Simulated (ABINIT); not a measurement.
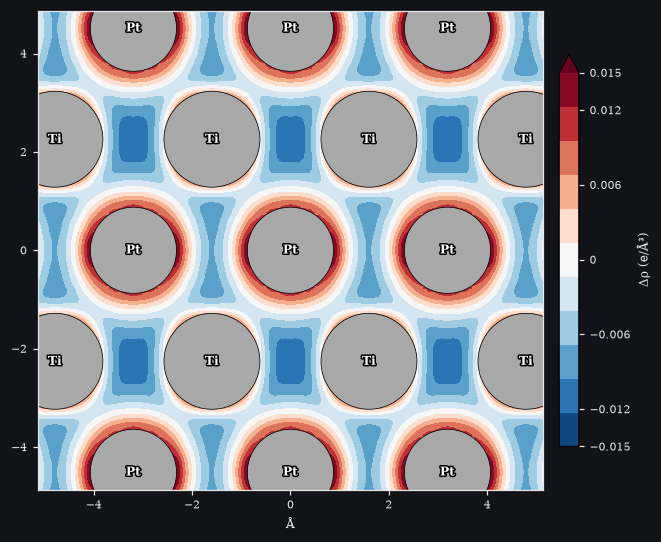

TiPt. Difference of the valence pseudo-densities of two functionals at the same geometry, on the (101̄) plane of the calculation cell: BLYP less PBEsol.

Space group Pm-3m.

Both computed with ABINIT (plane waves, PAW), on the same k-point mesh. Grey discs cover the atomic cores.

Question: What does the difference map show?

Answer: Against PBEsol, BLYP gives more density around Pt (+0.007 e/Å³ on average at 1.0 Å from the nucleus).

Timing: of two timed runs behind this (inputs of 2 atoms), the shorter took 54 s of wall time and the longer 69 s, on one thread of Intel Xeon 6975P-C (Granite Rapids). The hosts were shared with other jobs.
